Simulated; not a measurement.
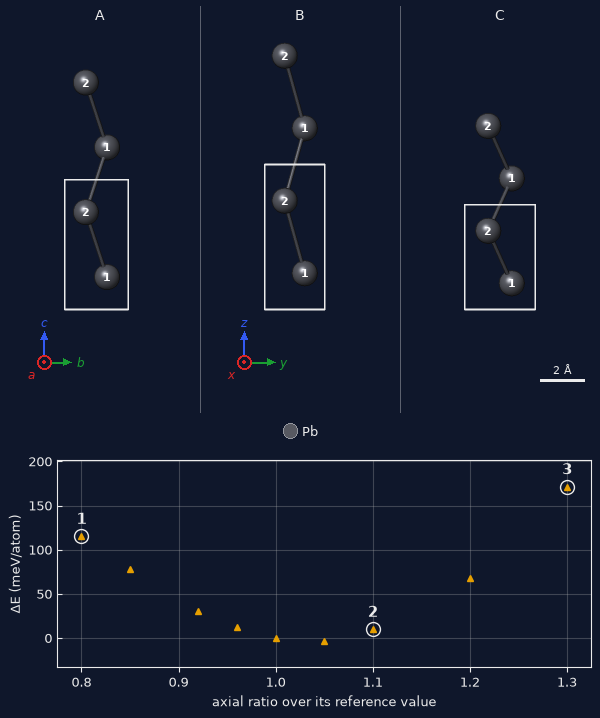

A scan of a crystal of Pb (P6_3/mmc): the ratio of the cell's length along z to its lengths across, counted as 1 for the reference, is changed at fixed volume (a c/a path), with the atoms kept at their fractional coordinates. x, y and z are the Cartesian axes of the input. The frames are shuffled; the numbered points of the plot belong to them. The picture is a ball-and-stick view of the cell of the calculation, repeated 1 × 1 × 2 with one cell outlined, seen along the a axis.

These are results of DFT PBEsol, scalar-relativistic, plane waves, PAW, not measurements. (plane-wave cutoff 420 eV; k-point mesh 18 × 18 × 10; occupations gaussian; smearing width 0.15 eV; no spin polarisation). Energies (free energies at the smearing named) are counted from the cell as listed in its source, which wasn't relaxed.

Which frame belongs to which numbered point?

Point 1 is frame C (the relative ratio 0.80, 115.3 meV/atom); 2 is frame A (the relative ratio 1.10, 10.1 meV/atom); 3 is frame B (the relative ratio 1.30, 171.5 meV/atom). Of the computed points the lowest is at the relative ratio 1.05, −3.4 meV/atom. The end points stand at 115.3 meV/atom (0.80) and 171.5 meV/atom (1.30). The unrelaxed reference is under a pressure of 1.0 GPa. The distortion keeps the space group P6_3/mmc. At the relative ratio 1.30 the cell of the drawing goes a 3.480 → 3.189 Å, b 3.480 → 3.189 Å, c 5.590 → 6.658 Å.

Timing: 9 of the runs behind this (PBEsol single point; inputs of 2 atoms) needed 12 to 19 s of wall time each (median 13 s), on one thread of Arm Neoverse V1. Launch command: `dft run input.yaml --threads 1 --pin off --max-ram 2560MiB --backend cpu --events-out ev --progress --plain --runs-dir out`. The hosts were shared with other jobs. The program was a development build.
